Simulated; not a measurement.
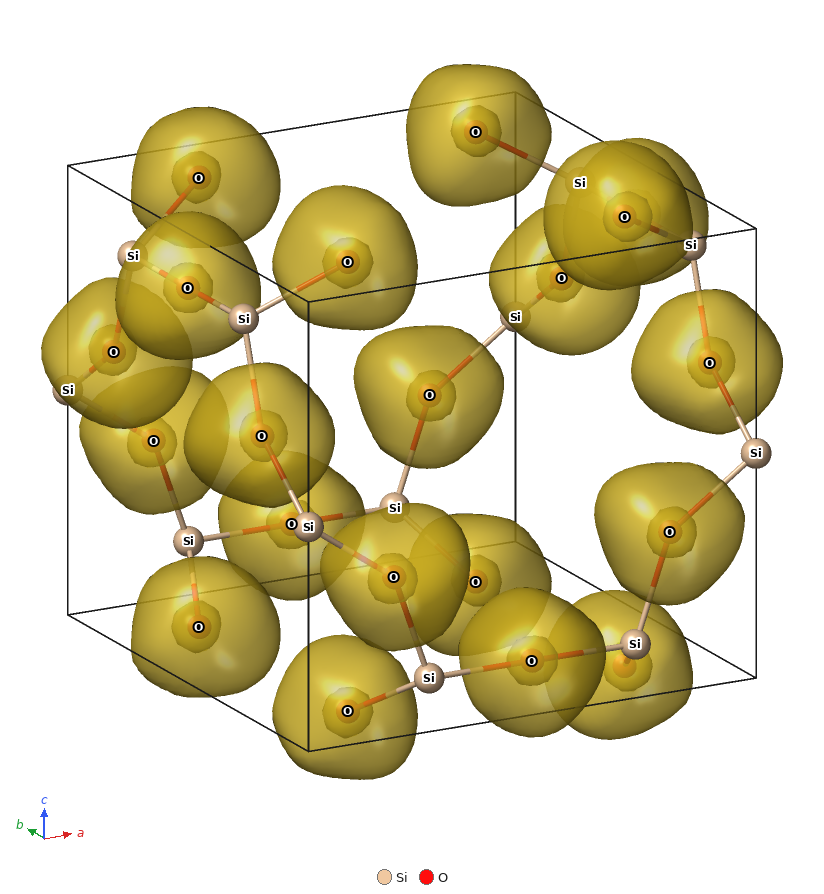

The picture shows: SiO2. Isosurface of the electron localisation function at 0.65 (yellow), seen at an oblique angle. Core shells and regions of very low density are left out. Sticks mark near contacts.

Space group P-4m2; a cell that goes back to a database of computed crystals (as listed there, or changed since), not necessarily the ambient phase.

These are results of DFT, r2SCAN, plane-wave PAW, default files, scalar-relativistic, not measurements.

In a PAW calculation such maps are meaningful between the atoms, not at the nuclei.

```xyz
15
Lattice="6.9114 0.0000 0.0000 0.0000 6.9114 0.0000 0.0000 0.0000 6.4185" Properties=species:S:1:pos:R:3 pbc="T T T"
Si    1.8635    0.0000    0.7662
Si    0.0000    5.0479    5.6523
Si    0.0000    1.8635    5.6523
Si    5.0479    0.0000    0.7662
Si    0.0000    0.0000    3.2093
O     1.3250    0.0000    2.2878
O     0.0000    5.5864    4.1308
O     0.0000    1.3250    4.1308
O     5.5864    0.0000    2.2878
O     1.3209    1.3209    0.0000
O     1.3209    5.5905    0.0000
O     5.5905    1.3209    0.0000
O     5.5905    5.5905    0.0000
O     3.4557    0.0000    0.7734
O     0.0000    3.4557    5.6451
```

### Identify the bonds, lone pairs and shells in this picture.

At this value the surface marks out ten regions on O in which the atom's valence shell and bonds are merged, counted in one cell of 15 atoms. Any copies at cell faces, edges or corners count once.

Values along some short contacts:
Si–O (1.59 Å): the ELF peaks at about 0.85 between the atoms, as expected for a shared but strongly polarised pair.

Cost: the run behind this (15 atoms in its input) needed 70 s of wall time on one thread of Intel Xeon Platinum 8259CL (Skylake/Cascade Lake). Launch command: `dft run input.yaml --threads 1 --pin off --max-ram 2560MiB --backend cpu --events-out ev --progress --plain --runs-dir out`. The host was shared, so the time is rough. The program was a development build.
